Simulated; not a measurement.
**MgO: density, localisation and related maps**

The calculation's input:

```
crystal:
  lattice:
    - [-0.1067575, 2.13515, 2.13515]
    - [2.13515, -0.1067575, 2.13515]
    - [2.0283925, 2.0283925, 0.0]
  atoms:
    - { symbol: Mg, position: [0.0, 0.0, 0.0] }
    - { symbol: O, position: [0.5, 0.5, 0.5] }
basis:
  ecutwfc: 420
kpoints:
  mp_grid: { grid: [10, 10, 10] }
hamiltonian:
  xc: pbesol
scf:
  occupations: { method: gaussian, width: 0.05 }
output:
  forces: true
  stress: true
  eigenvalues: true
  write_density: true
  write_potential: true
  elf: true
  volumetric_format: npy
```

Run with:

```sh
dft run input.yaml --threads 1 --pin off --max-ram 2560MiB --backend cpu --events-out ev --progress --plain --runs-dir out
```

Below, planes, directions and counts refer to the conventional cell (a = 2.87 Å, b = 3.17 Å, c = 4.27 Å, α = 90.00°, β = 90.00°, γ = 90.00°).

Space group Immm; changed on purpose from its base cell (strain -0.1000 x Voigt [0, 0, 0, 0, 0, 1], atoms carried along); computed pressure about −5 GPa in this cell.

The calculation used an electronic-structure code, DFT PBEsol, scalar-relativistic, plane waves, PAW.

In a PAW calculation such maps are meaningful between the atoms, not at the nuclei.

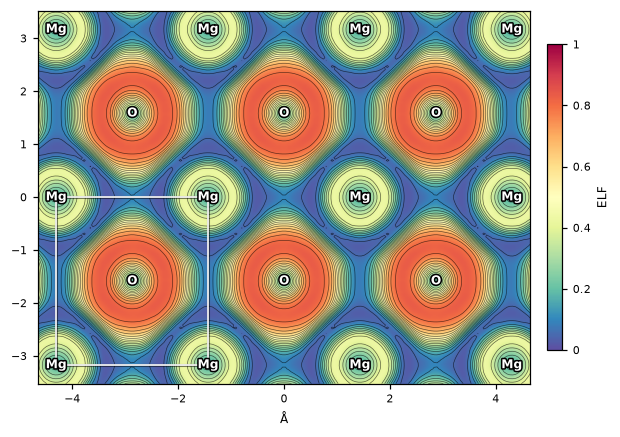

Figure 1. ELF on the (001) plane of the conventional cell.

What do the fields say about this system?

Answer.
- The section cuts through Mg and O sites.
- Mg–O (2.14 Å): the ELF peaks at about 0.85 in the valence shell of O, 0.6 Å from its nucleus, and is about 0.35 at the midpoint; a largely ionic contact.

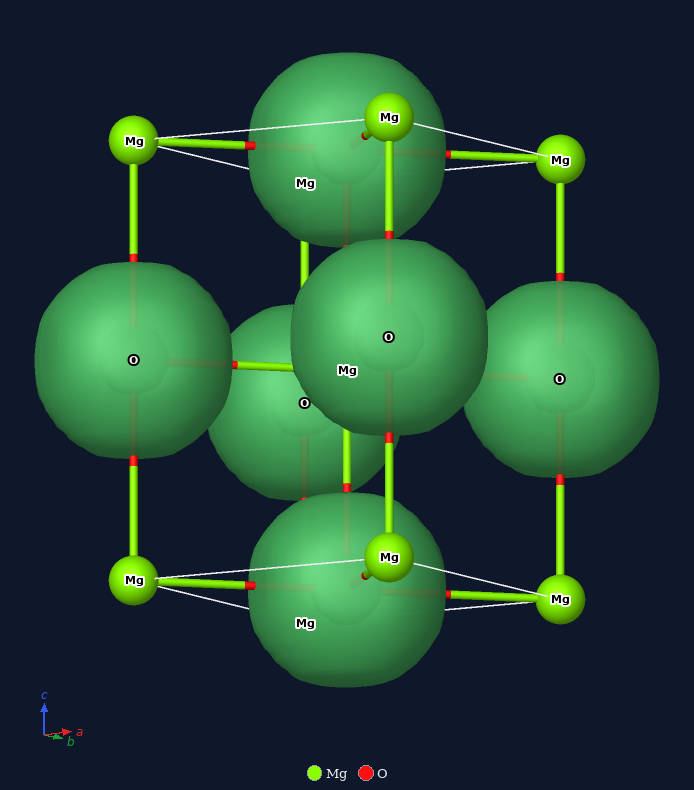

Figure 2. Isosurface of the ELF at 0.65 (green), seen at an oblique angle. Only the valence region is drawn (cores and ρ < 0.01 e/Å³ removed). Sticks mark near contacts.

Where are the electrons localised?

Answer. The surface consists of two regions wrapped around O (the valence shell of each), counted in one cell of 4 atoms. Any copies at cell faces, edges or corners count once.

Does the calculation make it a metal, or give it a gap?

Answer. It is gapped, with a Kohn–Sham gap of 3.8 eV on the k-point mesh (the band edges may lie off the mesh, which would make the gap smaller).

Cost: the PBEsol single point behind this (2 atoms in its input) took 3.3 s (wall time) on one thread of Arm Neoverse V1, with a peak memory of 0.3 GiB. The host was shared with other jobs. The program was a development build.
